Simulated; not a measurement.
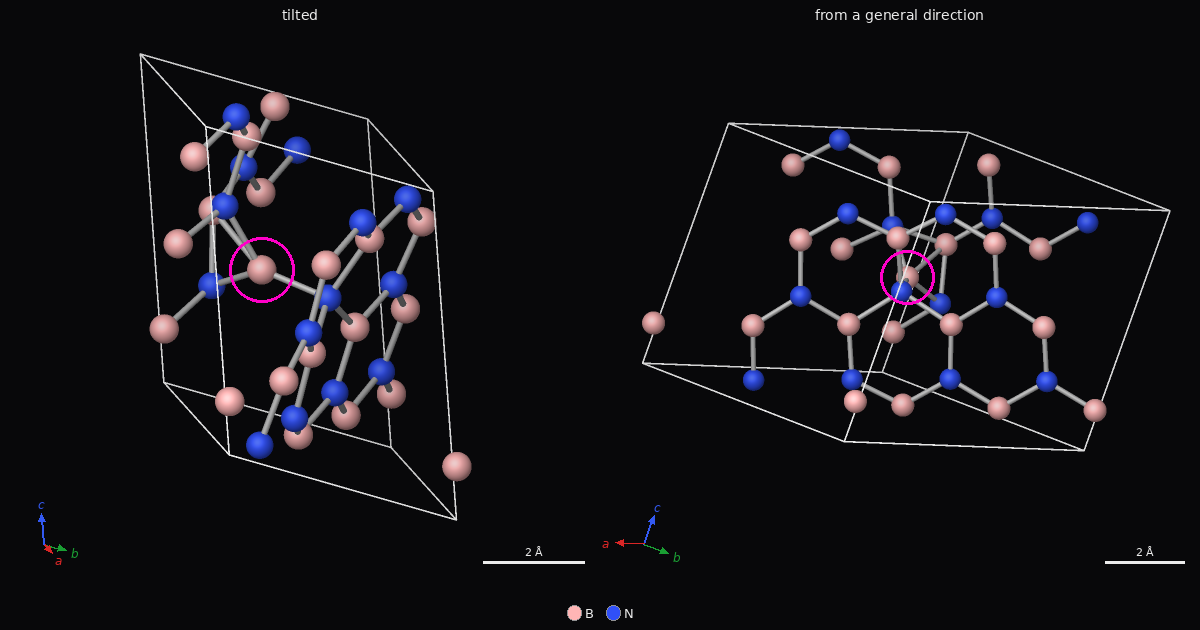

Figure: ball-and-stick view slightly off an axis and from a general direction. The supercell is outlined; an atom on or near a face, edge or corner is repeated at each equivalent position. The host is BN, in a cell of 24 sites, and the cell carries a charge of +3. A ring marks the defect's site.

Question: What defect is present?

Answer: An interstitial boron atom. It is bonded to three N and one B (about 1.5 to 1.6 Å to N, 1.8 Å to B).

The atoms were relaxed in the host's cell with DFT PBE+D3(BJ), scalar-relativistic, plane waves, PAW.

Cost: the PBE+D3(BJ) relaxation behind this (25 atoms in its input) took 11 s of wall time on 4 threads of Arm Neoverse V2, with a peak memory of 0.59 GiB. The machine was shared with other jobs. The program was a development build.
